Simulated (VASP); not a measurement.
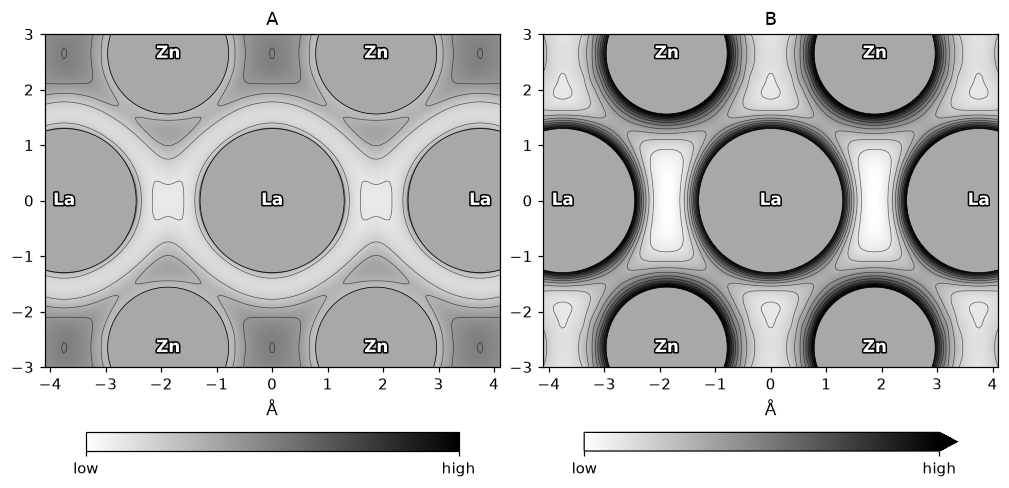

LaZn: 2 fields on the (011) plane of the conventional cell, with unlabelled colour scales. Grey discs cover the atomic cores.

Space group Pm-3m.

Level of theory: VASP, Kohn-Sham DFT of a periodic cell, PBE, VASP PAW PBE potentials, recommended.

```
La Zn
1.0
     3.75000    0.00000    0.00000
     0.00000    3.75000    0.00000
     0.00000    0.00000    3.75000
La Zn
1 1
Direct
  0.50000 0.50000 0.50000
  0.00000 0.00000 0.00000
```

Q: Match the panels to the quantities (electron localisation function and valence pseudo-density).

A: Panel A: electron localisation function. Panel B: valence pseudo-density. From the grid: La–Zn (3.25 Å): the density is about 0.14 e/Å³ at the midpoint; the ELF is about 0.15 at the midpoint; no localised pair shows between them.

Run time: the PBE single point behind this (2 atoms in its input) needed 39 s of wall time on one MPI rank of Intel Xeon Platinum 8559C (Emerald Rapids). Launch command: `mpirun -np 1 vasp_std > vasp.out`. The host was shared, so the time is rough.
